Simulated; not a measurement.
# Geometry relaxation, with input and output: W

- system: W (Fm-3m, 1 atom in the cell)
- method: DFT, PBE, plane waves, PAW, no spin polarisation

The structure derives from an entry of the Crystallography Open Database. Some settings of this run were made unusual or wrong on purpose. Figures and captions count atoms from 1; the log counts them from 0 in places.

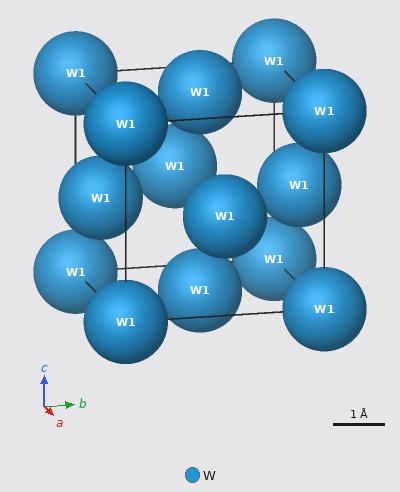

*The starting structure (spheres-only view of the cell 4 times as large as that of the calculation, set on its symmetry axes, seen slightly off an axis; atoms are numbered from 1 in the order of the input).*

Outcome

```tsv
quantity	value
outcome	converged
space group (tolerance 0.01 Å)	Fm-3m (225)
electrons treated	14
free energy	−10386.3383 eV
Fermi energy	16.417 eV
gap on the k-point mesh	none (metallic)
pressure	−0.05 GPa
final volume	20.78 Å³
largest force (length of the vector) at the end	under 0.001 eV/Å
final cell	a = 3.086 Å, b = 3.086 Å, c = 3.086 Å, α = 60.00°, β = 60.00°, γ = 60.00°
hardware	1 thread of Arm Neoverse V2, 24 GiB of memory available, shared host
wall time	0.94 s
peak memory	0.24 GiB
```

What went wrong

This input holds a deliberate fault: one k-point for a small cell (`kpoints.mp_grid.grid`). One point cannot sample the zone of a small cell. The run converged all the same; its numbers are those of the faulty input and shouldn't be used.

The input
```yaml
crystal:
  lattice:
    - [0.0, 2.03, 2.03]
    - [2.03, 0.0, 2.03]
    - [2.03, 2.03, 0.0]
  atoms:
    - { symbol: W, position: [0.0, 0.0, 0.0] }
basis:
  ecutwfc: 420
kpoints:
  mp_grid: { grid: [1, 1, 1] }
hamiltonian:
  xc: pbe
scf:
  occupations: { method: gaussian, width: 0.1 }
  max_iter: 80
output:
  forces: true
  eigenvalues: true
  stress: true
relax:
  adjacent_minimum: "off"
  f_tol: 0.005
  max_steps: 80
  cell: { stress_tol: 0.05 }
```

Command:
```bash
dft run input.yaml --threads 1 --pin off --max-ram 2560MiB --backend cpu --events-out ev --progress --plain --runs-dir out
```

Log
```
The last accepted step is kept in [file] (removed where the run ends without a failure and the disk answers)
Engine: dft, aarch64-unknown-linux-gnu
Pseudopotentials: kind: paw
Pseudopotential: W, paw, valence charge 14, recommended cutoff 420 eV (normal), W.paw
Functional definition: PBE
  parameter kappa = 0.804
  parameter beta = 0.06672455060314922
  exchange = pbe_x(kappa = kappa, mu = beta*pi^2/3)
  correlation = pbe_c(beta = beta)
Crystal: 1 atoms, lattice volume = 16.731 Å³
Basis set: ecut = 420 eV, 331 PW (Γ), exchange–correlation on 40×40×40 points (8 copies of the dense FFT grid, shifted against one another)
Bands: 11, of which v1, the nominal top of the filled ones, is band 7 counted from 1 (6 counted from 0)
Symmetry: 48 space group operations
Space group: Fm-3m (ITA 225), of the structure as read, at distance tolerance 2.6e-5 Å
k-points: 1
Non-local potential: W, projectors of the file, l = 0: 3, l = 1: 2, l = 2: 2, l = 3: 1
PAW form: soft (Blöchl's): semilocal exchange-correlation on the pseudo side does not see the compensation charge
PAW one-centre angular grid: W, 590 points (default); XC on 64 Gauss nodes
Initial density: superposition of atomic densities (neutral atoms: chi_scale 0, normalization atom), corrected by the library's trained network
Initial wavefunctions: pseudopotential atomic-orbital guess
Functional: x = pbe(κ = 0.804, μ = 0.2195149727645171), c = pbe(β = 0.06672455060314922)
SCF iter   1: F=—  HF=-10385.696131 eV  |F-HF|=—  |Δ(HF+E_count)|=         —  Δρ=1.11e-1  dr2=9.97e-1  ethr=1.77e-3  ⟨swp⟩=5.0  Hψ=59  notcnv=0
preconditioner: auto → none  [insulator: Δε(μ)=3.038 eV  Ē_g=8.548 eV  σ=0.100 eV  W_gap=0.67  n_scr=0 (ndim 8)  ℏωp=22.2 eV  f_vac=0.000  D(μ)=30.85/eV (n_scr^D=1758)  ε∞_Penn≈7.8]
SCF iter   2: F=—  HF=-10385.449403 eV  |F-HF|=—  |Δ(HF+E_count)|=   2.47e-1  Δρ=5.10e-2  dr2=1.60e-1  ethr=1.77e-3  ⟨swp⟩=2.0  Hψ=28  notcnv=0
SCF iter   3: F=—  HF=-10385.456091 eV  |F-HF|=—  |Δ(HF+E_count)|=   6.69e-3  Δρ=7.84e-3  dr2=3.24e-3  ethr=1.14e-3  ⟨swp⟩=3.0  Hψ=18  notcnv=0
SCF iter   4: F=—  HF=-10385.457858 eV  |F-HF|=—  |Δ(HF+E_count)|=   1.77e-3  Δρ=6.33e-4  dr2=2.61e-5  ethr=2.31e-5  ⟨swp⟩=2.0  Hψ=12  notcnv=0
SCF iter   5: F=—  HF=-10385.457886 eV  |F-HF|=—  |Δ(HF+E_count)|=   2.77e-5  Δρ=6.04e-5  dr2=4.28e-7  ethr=1.86e-7  ⟨swp⟩=3.0  Hψ=19  notcnv=0
SCF iter   6: F=-10385.457886 eV  HF=-10385.457886 eV  |F-HF|=1.44e-10  |Δ(HF+E_count)|=   2.07e-7  Δρ=4.59e-6  dr2=1.20e-9  ethr=7.14e-10  ⟨swp⟩=5.0  Hψ=52  notcnv=0
SCF 1 converged in 6 iterations: F = -10385.457886 eV  dr2 = 1.20e-9
  greatest PAW one-centre occupation: 1.001 electrons in one spin orbital (limit 2), on the W atom at site 0 (counted from 0), in its partial waves of l = 1
relax step   1: F+E_penalty+E_count = -10385.45788575 eV  Δ(F+E_penalty+E_count) = +0.000e0 eV  max|allowed force component| = 0.000e0 eV/Å  Δτ_max = 0.0000 Å  P = +85.538 GPa  Ω = 16.731 Å³  (6 SCF iters, dr2 threshold 1.00e-7 eV, accepted)
Crystal: 1 atoms, lattice volume = 19.299 Å³
Basis set: ecut = 420 eV, 339 PW (Γ), exchange–correlation on 40×40×40 points (8 copies of the dense FFT grid, shifted against one another)
Initial density: handed on by an earlier stage of this run
Initial wavefunctions: those handed on with the density
iter 1 solved again at ethr=2.08e-4 eV; its pass at ethr=3.10e-3 eV (dr2=2.91e-2 eV) is discarded
SCF iter   1: F=—  HF=-10386.242488 eV  |F-HF|=—  |Δ(HF+E_count)|=         —  Δρ=1.49e-2  dr2=2.88e-2  ethr=2.08e-4  ⟨swp⟩=1.0  Hψ=75  notcnv=0
preconditioner: auto → none  [insulator: Δε(μ)=2.670 eV  Ē_g=8.109 eV  σ=0.100 eV  W_gap=0.67  n_scr=8 (ndim 8)  ℏωp=20.7 eV  f_vac=0.000  D(μ)=30.85/eV (n_scr^D=1638)  ε∞_Penn≈7.5]
SCF iter   2: F=—  HF=-10386.244774 eV  |F-HF|=—  |Δ(HF+E_count)|=   2.29e-3  Δρ=7.14e-3  dr2=4.83e-3  ethr=2.06e-4  ⟨swp⟩=2.0  Hψ=17  notcnv=0
SCF iter   3: F=—  HF=-10386.247583 eV  |F-HF|=—  |Δ(HF+E_count)|=   2.81e-3  Δρ=1.33e-3  dr2=1.41e-4  ethr=3.45e-5  ⟨swp⟩=2.0  Hψ=12  notcnv=0
SCF iter   4: F=—  HF=-10386.247740 eV  |F-HF|=—  |Δ(HF+E_count)|=   1.57e-4  Δρ=1.31e-4  dr2=1.74e-6  ethr=1.01e-6  ⟨swp⟩=2.0  Hψ=15  notcnv=0
SCF iter   5: F=—  HF=-10386.247729 eV  |F-HF|=—  |Δ(HF+E_count)|=   1.03e-5  Δρ=2.96e-5  dr2=1.55e-7  ethr=7.14e-10  ⟨swp⟩=7.0  Hψ=55  notcnv=0
SCF iter   6: F=-10386.247729 eV  HF=-10386.247729 eV  |F-HF|=7.41e-9  |Δ(HF+E_count)|=   7.21e-8  Δρ=7.39e-6  dr2=9.18e-9  ethr=7.14e-10  ⟨swp⟩=4.0  Hψ=32  notcnv=0
SCF 2 converged in 6 iterations: F = -10386.247729 eV  dr2 = 9.18e-9
  greatest PAW one-centre occupation: 1.000 electrons in one spin orbital (limit 2), on the W atom at site 0 (counted from 0), in its partial waves of l = 0
relax step   2: F+E_penalty+E_count = -10386.24772911 eV  Δ(F+E_penalty+E_count) = -7.898e-1 eV  max|allowed force component| = 0.000e0 eV/Å  Δτ_max = 0.0000 Å  P = +20.887 GPa  Ω = 19.299 Å³  energy of the carried Pulay correction = -8.182e-4 eV  (6 SCF iters, dr2 threshold 1.00e-7 eV, accepted)
Crystal: 1 atoms, lattice volume = 20.304 Å³
Basis set: ecut = 420 eV, 411 PW (Γ), exchange–correlation on 40×40×40 points (8 copies of the dense FFT grid, shifted against one another)
iter 1 solved again at ethr=2.22e-5 eV; its pass at ethr=3.10e-3 eV (dr2=3.11e-3 eV) is discarded
SCF iter   1: F=—  HF=-10386.328377 eV  |F-HF|=—  |Δ(HF+E_count)|=         —  Δρ=4.85e-3  dr2=3.01e-3  ethr=2.22e-5  ⟨swp⟩=1.0  Hψ=74  notcnv=0
preconditioner: auto → none  [insulator: Δε(μ)=2.451 eV  Ē_g=7.841 eV  σ=0.100 eV  W_gap=0.67  n_scr=8 (ndim 8)  ℏωp=20.2 eV  f_vac=0.000  D(μ)=30.85/eV (n_scr^D=1470)  ε∞_Penn≈7.6]
SCF iter   2: F=—  HF=-10386.328736 eV  |F-HF|=—  |Δ(HF+E_count)|=   3.59e-4  Δρ=2.37e-3  dr2=5.52e-4  ethr=2.15e-5  ⟨swp⟩=2.0  Hψ=14  notcnv=0
SCF iter   3: F=—  HF=-10386.329056 eV  |F-HF|=—  |Δ(HF+E_count)|=   3.20e-4  Δρ=3.95e-4  dr2=1.44e-5  ethr=3.95e-6  ⟨swp⟩=2.0  Hψ=12  notcnv=0
SCF iter   4: F=—  HF=-10386.329029 eV  |F-HF|=—  |Δ(HF+E_count)|=   2.67e-5  Δρ=3.92e-5  dr2=1.54e-7  ethr=1.03e-7  ⟨swp⟩=2.0  Hψ=15  notcnv=0
SCF iter   5: F=-10386.329029 eV  HF=-10386.329029 eV  |F-HF|=8.99e-9  |Δ(HF+E_count)|=   6.71e-8  Δρ=8.03e-6  dr2=1.07e-8  ethr=7.14e-10  ⟨swp⟩=5.0  Hψ=46  notcnv=0
SCF 3 converged in 5 iterations: F = -10386.329029 eV  dr2 = 1.07e-8
relax step   3: F+E_penalty+E_count = -10386.32902931 eV  Δ(F+E_penalty+E_count) = -8.130e-2 eV  max|allowed force component| = 0.000e0 eV/Å  Δτ_max = 0.0000 Å  P = +5.820 GPa  Ω = 20.304 Å³  energy of the carried Pulay correction = -1.108e-3 eV  (5 SCF iters, dr2 threshold 1.00e-7 eV, accepted)
Crystal: 1 atoms, lattice volume = 20.852 Å³
iter 1 solved again at ethr=6.13e-6 eV; its pass at ethr=3.10e-3 eV (dr2=8.58e-4 eV) is discarded
SCF iter   1: F=—  HF=-10386.336976 eV  |F-HF|=—  |Δ(HF+E_count)|=         —  Δρ=2.46e-3  dr2=7.87e-4  ethr=6.13e-6  ⟨swp⟩=1.0  Hψ=70  notcnv=0
preconditioner: auto → none  [insulator: Δε(μ)=2.352 eV  Ē_g=7.716 eV  σ=0.100 eV  W_gap=0.67  n_scr=8 (ndim 8)  ℏωp=19.9 eV  f_vac=0.000  D(μ)=30.85/eV (n_scr^D=1470)  ε∞_Penn≈7.7]
SCF iter   2: F=—  HF=-10386.337095 eV  |F-HF|=—  |Δ(HF+E_count)|=   1.19e-4  Δρ=1.21e-3  dr2=1.47e-4  ethr=5.62e-6  ⟨swp⟩=2.0  Hψ=14  notcnv=0
SCF iter   3: F=—  HF=-10386.337188 eV  |F-HF|=—  |Δ(HF+E_count)|=   9.25e-5  Δρ=1.92e-4  dr2=3.45e-6  ethr=1.05e-6  ⟨swp⟩=2.0  Hψ=12  notcnv=0
SCF iter   4: F=—  HF=-10386.337185 eV  |F-HF|=—  |Δ(HF+E_count)|=   2.60e-6  Δρ=1.85e-5  dr2=3.14e-8  ethr=7.14e-10  ⟨swp⟩=3.0  Hψ=46  notcnv=0
SCF iter   5: F=-10386.337185 eV  HF=-10386.337185 eV  |F-HF|=4.93e-10  |Δ(HF+E_count)|=   2.69e-8  Δρ=2.08e-6  dr2=7.38e-10  ethr=2.24e-10  ⟨swp⟩=2.0  Hψ=35  notcnv=0
SCF 4 converged in 5 iterations: F = -10386.337185 eV  dr2 = 7.38e-10
relax step   4: F+E_penalty+E_count = -10386.33718506 eV  Δ(F+E_penalty+E_count) = -8.156e-3 eV  max|allowed force component| = 0.000e0 eV/Å  Δτ_max = 0.0000 Å  P = -0.794 GPa  Ω = 20.852 Å³  energy of the carried Pulay correction = -1.259e-3 eV  (5 SCF iters, dr2 threshold 1.00e-7 eV, accepted)
Crystal: 1 atoms, lattice volume = 20.782 Å³
iter 1 solved again at ethr=1.03e-7 eV; its pass at ethr=3.10e-3 eV (dr2=1.45e-5 eV) is discarded
SCF iter   1: F=—  HF=-10386.337377 eV  |F-HF|=—  |Δ(HF+E_count)|=         —  Δρ=3.08e-4  dr2=1.20e-5  ethr=1.03e-7  ⟨swp⟩=2.0  Hψ=66  notcnv=0
preconditioner: auto → none  [insulator: Δε(μ)=2.354 eV  Ē_g=7.719 eV  σ=0.100 eV  W_gap=0.67  n_scr=8 (ndim 8)  ℏωp=20.0 eV  f_vac=0.000  D(μ)=30.85/eV (n_scr^D=1470)  ε∞_Penn≈7.7]
SCF iter   2: F=—  HF=-10386.337378 eV  |F-HF|=—  |Δ(HF+E_count)|=   7.50e-7  Δρ=1.51e-4  dr2=2.27e-6  ethr=8.57e-8  ⟨swp⟩=2.0  Hψ=14  notcnv=0
SCF iter   3: F=-10386.337379 eV  HF=-10386.337379 eV  |F-HF|=3.53e-8  |Δ(HF+E_count)|=   1.34e-6  Δρ=2.34e-5  dr2=5.03e-8  ethr=7.14e-10  ⟨swp⟩=3.0  Hψ=42  notcnv=0
SCF 5 converged in 3 iterations: F = -10386.337379 eV  dr2 = 5.03e-8
relax step   5: F+E_penalty+E_count = -10386.33737889 eV  Δ(F+E_penalty+E_count) = -1.938e-4 eV  max|allowed force component| = 0.000e0 eV/Å  Δτ_max = 0.0000 Å  P = -0.005 GPa  Ω = 20.782 Å³  energy of the carried Pulay correction = -1.240e-3 eV  (3 SCF iters, dr2 threshold 1.00e-7 eV, accepted)
Basis set: ecut = 420 eV, 411 PW (Γ), exchange–correlation on 48×48×48 points (8 copies of the dense FFT grid, shifted against one another)
Initial wavefunctions: pseudopotential atomic-orbital guess (no wavefunctions were taken with the density)
iter 1 solved again at ethr=5.85e-8 eV; its pass at ethr=3.10e-3 eV (dr2=8.19e-6 eV) is discarded
SCF iter   1: F=—  HF=-10386.338238 eV  |F-HF|=—  |Δ(HF+E_count)|=         —  Δρ=6.03e-4  dr2=6.56e-6  ethr=5.85e-8  ⟨swp⟩=3.0  Hψ=88  notcnv=0
preconditioner: auto → none  [insulator: Δε(μ)=2.355 eV  Ē_g=7.720 eV  σ=0.100 eV  W_gap=0.67  n_scr=8 (ndim 8)  ℏωp=20.0 eV  f_vac=0.000  D(μ)=30.85/eV (n_scr^D=1470)  ε∞_Penn≈7.7]
SCF iter   2: F=—  HF=-10386.338320 eV  |F-HF|=—  |Δ(HF+E_count)|=   8.18e-5  Δρ=2.98e-4  dr2=1.48e-6  ethr=4.69e-8  ⟨swp⟩=1.0  Hψ=11  notcnv=0
SCF iter   3: F=—  HF=-10386.338349 eV  |F-HF|=—  |Δ(HF+E_count)|=   2.92e-5  Δρ=1.50e-5  dr2=1.25e-8  ethr=1.06e-8  ⟨swp⟩=2.0  Hψ=19  notcnv=0
SCF iter   4: F=—  HF=-10386.338349 eV  |F-HF|=—  |Δ(HF+E_count)|=   5.20e-8  Δρ=3.64e-6  dr2=5.44e-10  ethr=8.95e-11  ⟨swp⟩=2.0  Hψ=18  notcnv=0
SCF iter   5: F=-10386.338349 eV  HF=-10386.338349 eV  |F-HF|=7.28e-12  |Δ(HF+E_count)|=   1.91e-9  Δρ=2.28e-7  dr2=3.08e-12  ethr=1.00e-12  ⟨swp⟩=4.0  Hψ=51  notcnv=0
SCF 6 converged in 5 iterations: F = -10386.338349 eV  dr2 = 3.08e-12
relax step   6: F+E_penalty+E_count = -10386.33834906 eV  Δ(F+E_penalty+E_count) = -9.702e-4 eV  max|allowed force component| = 0.000e0 eV/Å  Δτ_max = 0.0000 Å  P = -0.045 GPa  Ω = 20.782 Å³  stress off target by 4.51e-2 GPa  SCF on the basis re-selected at this cell (its energy is not comparable with the rows above)  (5 SCF iters)
```

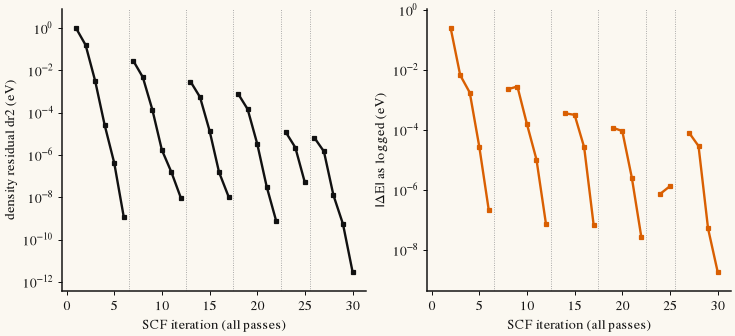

*Convergence of the self-consistent field: density residual dr2 and size of the energy change against the SCF iteration. The dotted lines part the SCF passes of the relaxation: geometry steps, rejected trials and re-solves on a re-selected basis.*

The 6 passes take 3 to 6 iterations each, 30 in all.

```
basis re-selected at this cell: Δ(F+E_penalty+E_count) = -9.702e-4 eV, ΔP = -0.040 GPa vs the last step (what re-selecting the basis moved, of the pressure what is left beyond the Pulay correction that the steps carried, after the strain that the cell walked since its last selection, with what the two solves' SCF thresholds leave and, on support functions, any second-order correction that the steps lacked; it is no measure of the basis error at this ecutwfc). The dense FFT grid was sized anew with the basis: this SCF ran on 24×24×24 points, the steps before it on 20×20×20, so part of this shift can come from that change (see relax.cell in the input reference). This SCF's stress stands 4.51e-2 GPa from its target on what of the cell is left free (relax.cell.stress_tol is 5.00e-2 GPa) and its largest allowed force component is 0.00e0 eV/Å (relax.f_tol is 5.00e-3 eV/Å): within both
SCF converged after 5 iterations
Free energy (F): -10386.338349 eV
Harris-Foulkes:  -10386.338349 eV  (|F-HF|=7.28e-12)
Internal energy: -10386.184087 eV  (E = F + TS)
E sigma→0 (E₀):  -10386.261218 eV
Entropy (-TS):   -0.154262 eV (-154.262 meV/atom)
Fermi energy:    16.417073 eV
--- Per-component energies (eV) ---
  E_band       = -153.805682
  E_kinetic    = 438.047221
  E_local      = -804.750642  (includes V_loc(G=0)·N_el)
  E_nonlocal   = 7.567449
  E_hartree    = 281.987133
  E_xc         = -263.382993
  E_vxc        = -234.167518  (∫ρ·V_xc dr)
  E_paw        = -8563.173976  (= ΣΔE_a)
  E_vpaw       = -124.476357  (= ΣTr[D̂ρ^β])
  E_aug_tail   = -0.000062  (compensation charges beyond the density's cutoff)
  E_ewald      = -1482.478216
  E_smearing   = -0.154262  (= −TS)
  E_closure    = 0.000000  (closes the sum)
  Σ components = -10386.338349   (vs F -10386.338349, Δ=0.00e0)
--- Forces (eV/Å), atoms counted from 1 ---
  atom   1  W      0.00000000    -0.00000000    -0.00000000
  max |Σ_I F_I| component: 5.39e-27 eV/Å
--- Stress (GPa, compression-positive) ---
       -0.045113       0.000000       0.000000
        0.000000      -0.045113      -0.000000
        0.000000      -0.000000      -0.045113
  P = ⅓ Tr σ = -0.0451 GPa (-0.451 kbar)
--- Band table (eV) ---
  k-point 0: bands = ["-56.5226", "-20.5467", "-20.5467", "-20.5467", "8.4868", "16.3866", "16.3866", "16.3866", "18.7418", "18.7418", "28.9121"]
--- Relaxed structure (5 steps of the walk, 5 accepted, 1 SCFs on fresh bases) ---
  F+E_penalty+E_count = -10386.33834906 eV   max|allowed force component| = 0.000e0 eV/Å   (the final SCF, on the basis selected at the relaxed cell)
  cell:  # Å, volume = 20.7820 Å³
    - [-6.39708013309151e-34, 2.182156201888804, 2.182156201888804]
    - [2.182156201888804, -7.547520047559465e-34, 2.182156201888804]
    - [2.182156201888804, 2.182156201888804, 6.305522890708294e-34]
  atoms:
    - { symbol: W, position: [0.0, 0.0, 0.0] }
```

Trajectory as extended XYZ (Å, eV, eV/Å), 6 frames, from step=1 to step=6
```
1
Lattice="0.0000 2.0300 2.0300 2.0300 0.0000 2.0300 2.0300 2.0300 0.0000" Properties=species:S:1:pos:R:3:forces:R:3 step=1 energy=-10385.45789 pressure_GPa=85.54
W     0.0000    0.0000    0.0000    0.0000   0.0000   0.0000
1
Lattice="0.0000 2.1290 2.1290 2.1290 0.0000 2.1290 2.1290 2.1290 0.0000" Properties=species:S:1:pos:R:3:forces:R:3 step=2 energy=-10386.24773 pressure_GPa=20.89
W     0.0000    0.0000    0.0000    0.0000   0.0000   0.0000
1
Lattice="0.0000 2.1653 2.1653 2.1653 0.0000 2.1653 2.1653 2.1653 0.0000" Properties=species:S:1:pos:R:3:forces:R:3 step=3 energy=-10386.32903 pressure_GPa=5.82
W     0.0000    0.0000    0.0000    0.0000   0.0000   0.0000
1
Lattice="0.0000 2.1846 2.1846 2.1846 0.0000 2.1846 2.1846 2.1846 0.0000" Properties=species:S:1:pos:R:3:forces:R:3 step=4 energy=-10386.33719 pressure_GPa=-0.79
W     0.0000    0.0000    0.0000    0.0000   0.0000   0.0000
1
Lattice="0.0000 2.1822 2.1822 2.1822 0.0000 2.1822 2.1822 2.1822 0.0000" Properties=species:S:1:pos:R:3:forces:R:3 step=5 energy=-10386.33738 pressure_GPa=-0.00
W     0.0000    0.0000    0.0000    0.0000   0.0000   0.0000
1
Lattice="0.0000 2.1822 2.1822 2.1822 0.0000 2.1822 2.1822 2.1822 0.0000" Properties=species:S:1:pos:R:3:forces:R:3 step=6 energy=-10386.33835 pressure_GPa=-0.05
W     0.0000    0.0000    0.0000    0.0000   0.0000   0.0000
```
